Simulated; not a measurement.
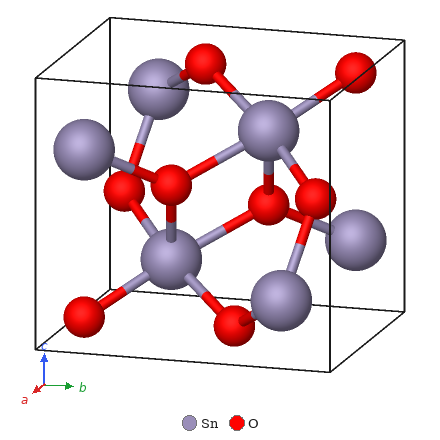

The system is SnO₂ (Pbcn, No. 60; 12 atoms in the cell); the picture shows the reference structure. The energy is mapped over volume and the cell's shape. Coordinates scanned: (1) volume per atom; (2) stretch along b over the lengths across it, relative to the relaxed cell. Nothing is relaxed (fractional coordinates fixed). The grid has 9 × 9 points. Points are written as (first, second). All energies are given in meV/atom relative to the lowest grid point. The band gap closes in part of the range. Method: DFT PBE, scalar-relativistic, plane waves, PAW. Settings: cutoff 520 eV, k-mesh 6×6×6, gaussian smearing 0.05 eV, no spin polarisation.

Its coordinates:

```yaml
crystal:
  lattice:
    - [4.79039, 0.00000, 0.00000]
    - [0.00000, 5.82369, 0.00000]
    - [0.00000, 0.00000, 5.30553]
  atoms:
    - { symbol: Sn, position: [0.50000, 0.66517, 0.75000] }
    - { symbol: Sn, position: [0.00000, 0.83483, 0.25000] }
    - { symbol: Sn, position: [0.50000, 0.33483, 0.25000] }
    - { symbol: Sn, position: [0.00000, 0.16517, 0.75000] }
    - { symbol: O, position: [0.73012, 0.60706, 0.07817] }
    - { symbol: O, position: [0.23012, 0.89294, 0.92183] }
    - { symbol: O, position: [0.76988, 0.89294, 0.57817] }
    - { symbol: O, position: [0.26988, 0.60706, 0.42183] }
    - { symbol: O, position: [0.73012, 0.39294, 0.57817] }
    - { symbol: O, position: [0.23012, 0.10706, 0.42183] }
    - { symbol: O, position: [0.76988, 0.10706, 0.07817] }
    - { symbol: O, position: [0.26988, 0.39294, 0.92183] }
```

Range: volume per atom from 10.36 to 14.31 Å³; stretch along b over the lengths across it, relative to the relaxed cell from 0.923 to 1.083.

### Predict the map.

The lowest grid point is at (12.33 Å³, 1.000). No other kind of well shows on this grid. The highest grid point, (10.36 Å³, 1.083), lies 292 meV/atom above the lowest. Round the minimum the two coordinates are nearly uncoupled.

```csv
"second ↓, first →",10.36,10.85,11.35,11.84,12.33,12.83,13.32,13.81,14.31
1.083,292,165,84,40,25,33,58,98,149
1.062,276,151,71,28,14,23,49,90,141
1.041,265,140,62,20,6,16,43,84,136
1.020,257,133,56,14,2,12,39,81,134
1.000,253,130,53,12,0,10,39,81,134
0.980,252,130,54,13,2,12,41,83,136
0.961,256,135,58,18,7,18,46,89,142
0.942,264,143,67,27,15,26,55,97,150
0.923,276,155,79,39,27,38,66,108,161
```

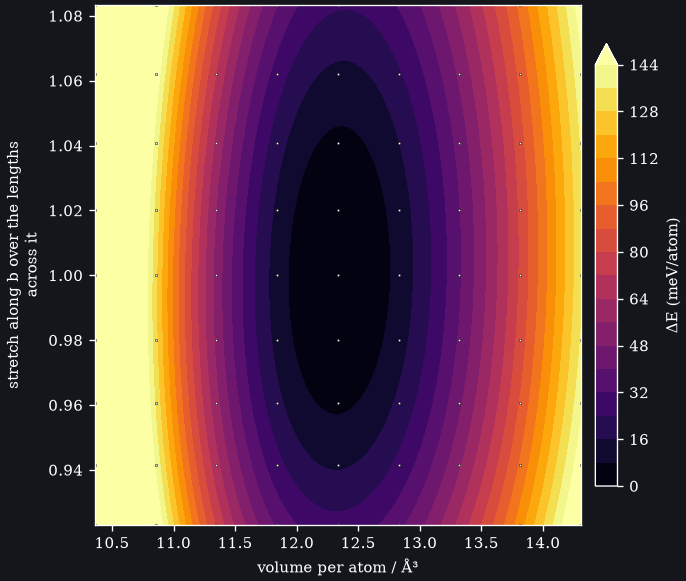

In the figure: filled contours, dots at the grid points, one colour for all values above the top of the scale. Between grid points the surface is interpolated.

Each point was launched as `dft run input.yaml --threads 4 --pin off --max-ram 8192MiB --backend cpu --events-out ev --progress --plain --runs-dir out`. The whole map (81 points run) took 13 min on 4 threads of Intel(R) Xeon(R) Platinum 8488C (Sapphire Rapids), on a shared host.

PAW datasets: the set soft_1.
